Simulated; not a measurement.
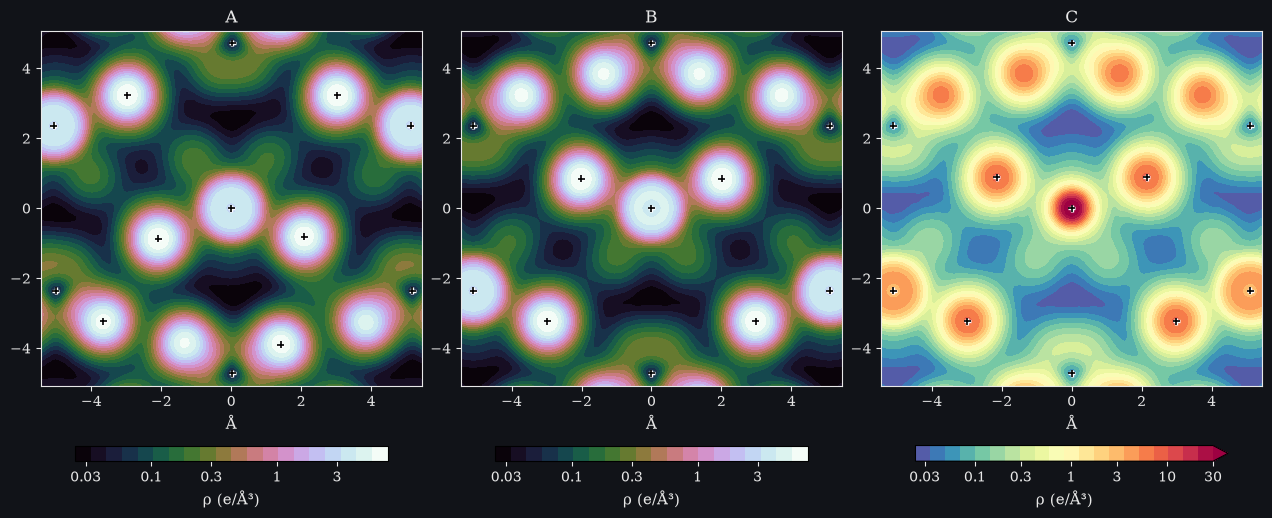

The valence electron density of 3 systems, each on a plane through atoms (crosses mark nuclei in the plane).

Theory: DFT PBE, scalar-relativistic, plane waves, PAW.

System 1: Zr₅Si₆BiO₂₄ (cell with a defect), the (110) plane of the calculation cell. Spin-polarised.

```xyz
36
Lattice="-6.6775 0.0000 0.0000 0.0000 -6.6775 0.0000 3.3388 3.3388 9.0352" Properties=species:S:1:pos:R:3 pbc="T T T"
Bi   -3.3388   -3.3388    3.0117
Zr    0.0000    0.0000    0.0126
Zr    0.0000    0.0000    6.0109
Zr   -3.3388    0.0000    4.5607
Zr    0.0000   -3.3388    1.4627
Zr    0.0000   -3.3388    7.5293
Si   -3.3388   -3.3388    6.0745
Si    0.0000    0.0000    3.0117
Si    0.0000    0.0000    8.9842
Si    0.0000   -3.3388    4.5361
Si   -3.3388    0.0000    1.4874
Si   -3.3388    0.0000    7.5293
O     0.0000   -1.2230    1.9186
O     0.0000   -1.2348    7.9174
O    -3.3388   -4.6046    5.0422
O     1.1622   -3.3388    3.3878
O    -2.1132    0.0000    0.4199
O    -2.1023    0.0000    6.4583
O    -1.1622   -3.3388    3.3878
O    -4.5643    0.0000    0.4199
O     2.1023    0.0000    6.4583
O    -3.3388   -2.0729    5.0422
O     0.0000   -5.4546    1.9186
O     0.0000    1.2348    7.9174
O    -1.2230    0.0000    4.1048
O    -4.6046   -3.3388    0.9813
O     2.1040   -3.3388    7.1413
O     0.0000   -2.1132    5.6036
O    -3.3388   -5.5153    2.6356
O    -3.3388    1.2365    8.6004
O     0.0000   -4.5643    5.6036
O    -3.3388   -1.1622    2.6356
O    -3.3388   -1.2365    8.6004
O    -2.1040   -3.3388    7.1413
O     1.2230    0.0000    4.1048
O    -2.0729   -3.3388    0.9813
```

System 2: Zr₅GaSi₆O₂₄ (cell with a defect), the (110) plane of the calculation cell. Spin-polarised.

```
CELL_PARAMETERS angstrom
-6.67752 0.00000 0.00000
0.00000 -6.67752 0.00000
3.33876 3.33876 9.03521
ATOMIC_POSITIONS crystal
Ga 0.66667 0.66667 0.33333
Zr 0.99990 0.99990 0.99980
Zr 0.33344 0.33344 0.66687
Zr 0.74928 0.24928 0.49857
Zr 0.08405 0.58405 0.16810
Zr 0.41667 0.91667 0.83333
Si 0.83220 0.83220 0.66440
Si 0.16667 0.16667 0.33333
Si 0.50113 0.50113 0.00226
Si 0.24877 0.74877 0.49755
Si 0.58456 0.08456 0.16912
Si 0.91667 0.41667 0.83333
O 0.10645 0.28955 0.21291
O 0.44006 0.62395 0.88011
O 0.77467 0.96218 0.54933
O 0.00254 0.68893 0.37785
O 0.34016 0.02370 0.04741
O 0.67219 0.35726 0.71453
O 0.37531 0.68893 0.37785
O 0.70724 0.02370 0.04741
O 0.04233 0.35726 0.71453
O 0.77467 0.58715 0.54933
O 0.10645 0.92335 0.21291
O 0.44006 0.25616 0.88011
O 0.40998 0.22688 0.45376
O 0.74618 0.55867 0.11733
O 0.07717 0.89328 0.78655
O 0.30963 0.62609 0.61926
O 0.64441 0.95802 0.28881
O 0.97607 0.29100 0.95214
O 0.30963 0.99317 0.61926
O 0.64441 0.33079 0.28881
O 0.97607 0.66114 0.95214
O 0.70938 0.89328 0.78655
O 0.04378 0.22688 0.45376
O 0.37115 0.55867 0.11733
```

System 3: Zr₅TaSi₆O₂₄ (cell charge +1, with a compensating background) (cell with a defect), the (110) plane of the calculation cell. 

```cif
data_structure
_symmetry_space_group_name_H-M 'P 1'
_symmetry_Int_Tables_number 1
_cell_length_a 6.6775
_cell_length_b 6.6775
_cell_length_c 10.1946
_cell_angle_alpha 109.117
_cell_angle_beta 109.117
_cell_angle_gamma 90.000
_cell_volume 402.87
loop_
_atom_site_label
_atom_site_type_symbol
_atom_site_fract_x
_atom_site_fract_y
_atom_site_fract_z
_atom_site_occupancy
Ta1 Ta 0.00000 0.00000 0.00000 1
Zr1 Zr 0.66645 0.66645 0.33290 1
Zr2 Zr 0.33355 0.33355 0.66710 1
Zr3 Zr 0.75000 0.25000 0.50000 1
Zr4 Zr 0.41608 0.91608 0.83216 1
Zr5 Zr 0.08392 0.58392 0.16784 1
Si1 Si 0.16564 0.16564 0.33129 1
Si2 Si 0.83436 0.83436 0.66871 1
Si3 Si 0.50000 0.50000 0.00000 1
Si4 Si 0.25000 0.75000 0.50000 1
Si5 Si 0.91654 0.41654 0.83307 1
Si6 Si 0.58346 0.08346 0.16693 1
O1 O 0.72147 0.89865 0.79730 1
O2 O 0.37457 0.55973 0.11945 1
O3 O 0.04158 0.22532 0.45064 1
O4 O 0.31085 0.99326 0.62170 1
O5 O 0.97660 0.66585 0.95320 1
O6 O 0.64288 0.32745 0.28575 1
O7 O 0.31085 0.62844 0.62170 1
O8 O 0.97660 0.28735 0.95320 1
O9 O 0.64288 0.95830 0.28575 1
O10 O 0.40907 0.22532 0.45064 1
O11 O 0.07584 0.89865 0.79730 1
O12 O 0.74489 0.55973 0.11945 1
O13 O 0.77468 0.59093 0.54936 1
O14 O 0.44027 0.25511 0.88055 1
O15 O 0.10135 0.92416 0.20270 1
O16 O 0.37156 0.68915 0.37830 1
O17 O 0.04170 0.35712 0.71425 1
O18 O 0.71265 0.02340 0.04680 1
O19 O 0.00674 0.68915 0.37830 1
O20 O 0.67255 0.35712 0.71425 1
O21 O 0.33415 0.02340 0.04680 1
O22 O 0.10135 0.27853 0.20270 1
O23 O 0.77468 0.95842 0.54936 1
O24 O 0.44027 0.62543 0.88055 1
```

**Match each panel to its system.**

Panel A is system 1, Zr₅Si₆BiO₂₄: the plane holds Zr, Si and O. Si–O (1.63 Å): ρ is about 1.2 e/Å³ halfway. Panel B is system 3, Zr₅TaSi₆O₂₄: the plane holds Ta, Zr, Si and O. Panel C is system 2, Zr₅GaSi₆O₂₄: the plane holds Ga, Zr, Si and O.

Timing: 3 timed runs behind this (PBE relaxation; inputs of 36 atoms) took 17 to 50 s of wall time each, on 8 threads of Arm Neoverse V1 or Arm Neoverse V2. Launch command: `dft run input.yaml --threads 8 --pin off --max-ram 16384MiB --backend cpu --events-out ev --progress --plain --runs-dir out`. The hosts were shared with other jobs. The program was a development build.
